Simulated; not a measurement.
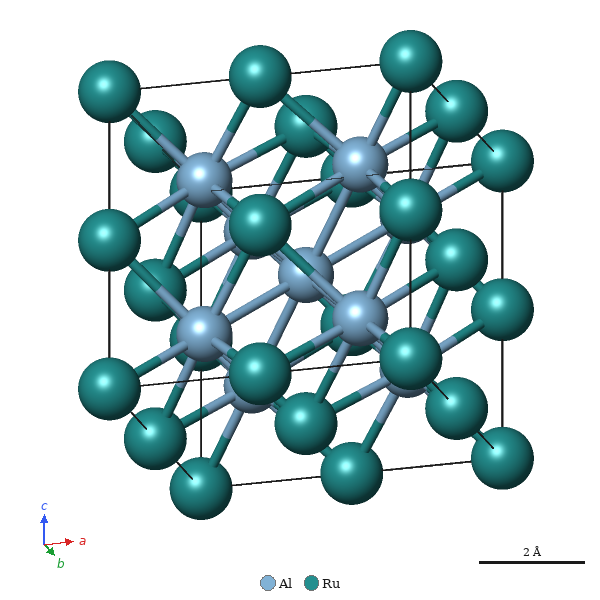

The image is a ball-and-stick drawing of a crystal, viewed from a general direction. The edges of the supercell are marked. The host is AlRu, in a cell of 16 sites, and the cell is neutral.

> Describe the defect.

Aluminium on a ruthenium site (an antisite). It is bonded to eight Al in a cubic arrangement at about 2.7 Å. Some metal-metal contacts may not be counted.

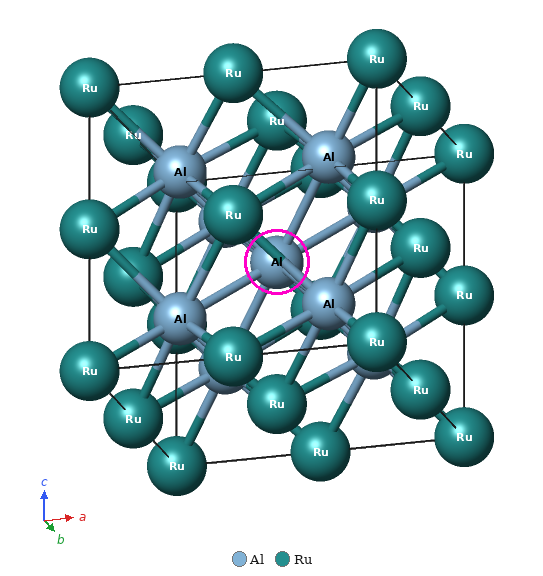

The same cell with a ring at the defect's site.

The atoms were relaxed in the host's cell with the program, DFT PBE, scalar-relativistic, plane waves, PAW.

Cost: the PBE relaxation behind this (16 atoms in its input) took 27 s of wall time on 4 threads of Intel Xeon at 2.7 GHz, with a peak memory of 0.92 GiB. The machine was shared, so the time is rough. The program was a development build.
